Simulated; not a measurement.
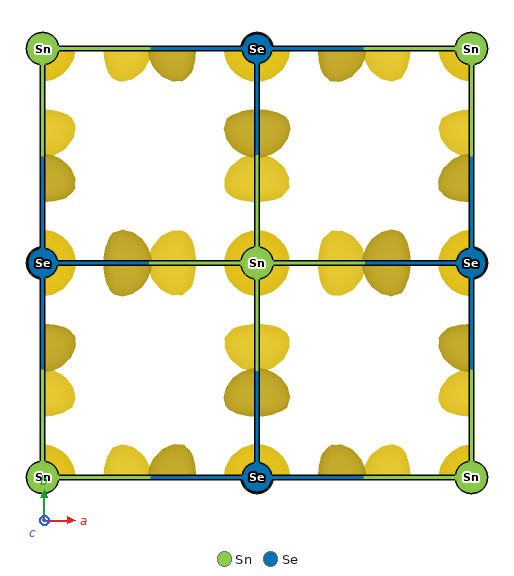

SnSe. Bonding charge density, ρ(crystal) − Σ ρ(neutral atoms): yellow surfaces at +0.03, none at −0.03 e/Å³, in the conventional cell seen along the c axis (the regions close to the nuclei are left out). Cores are masked to 0.9 Å (Sn) and 0.8 Å (Se).

Space group Fm-3m.

Theory: DFT PBE, scalar-relativistic, plane waves, PAW.

The plotted fields are those of the smooth pseudo-waves, so they aren't physical inside the PAW spheres.

**Describe the bonding charge.**

Se–Sn (3.01 Å): Δρ is +0.03 e/Å³ at the midpoint.
- Over the whole cell, outside the masked cores, the largest gain, 0.04 e/Å³, lies 1.3 Å from a selenium nucleus and 1.8 Å from a tin one, and the largest loss, 0.03 e/Å³, lies 1.2 Å from a tin nucleus.
- The rearranged charge, half the integral of |Δρ|, is about 0.16 e an atom.
- Bader charges: Sn +0.86 and Se −0.86 e.

**Does the calculation give a gap?**

It is gapped, with a Kohn–Sham gap of 0.50 eV on the k-point mesh.

Cost of the run: 9 s on 1 thread of Arm Neoverse V2, on a shared host, peak memory 0.34 GiB.
